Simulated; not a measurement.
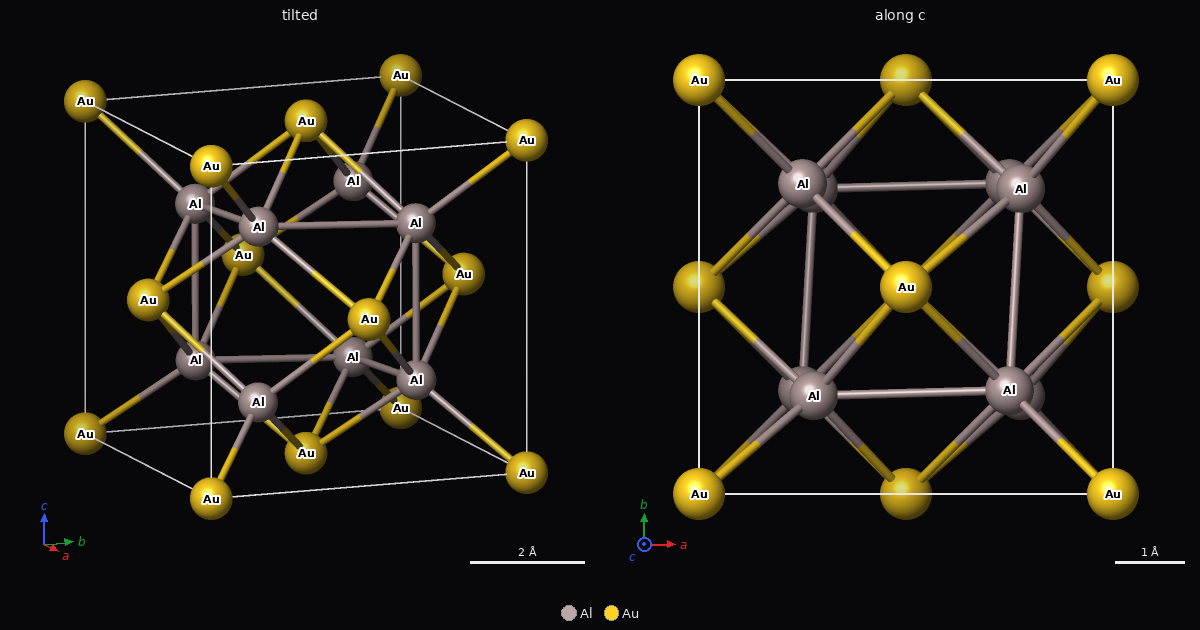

Ball-and-stick representation of a periodic structure, projected slightly off an axis and along the c axis. Thin lines show the drawn cell (a repeat of the simulation cell), with boundary atoms drawn in all their periodic places. Cell: a = 6.000 Å, b = 6.000 Å, c = 6.000 Å, α = 90.00°, β = 90.00°, γ = 90.00°.

Caption:

- Its composition is Al$_{2}$Au.
- The structure is triclinic, space group P1.
- It is a distorted form of a face-centred cubic structure, space group Fm-3m (No. 225) within 0.45 Å: fluorite (CaF₂ type).
- Cell content 8 Al, 4 Au; Z = 4.

Its origin is a structure as deposited in the Crystallography Open Database. The cell was then strained or its atoms displaced on purpose. It went into a calculation with the program.

At this level of theory the run's own cell isn't at rest (compressed, at 5 GPa and force components up to 1.1 eV/Å), so its distances can differ from those at equilibrium, the more so the softer the solid.

Time and hardware: the PBE single point behind this (3 atoms in its input) took 18 s of wall time on one thread (processor not recorded). The program was a development build.
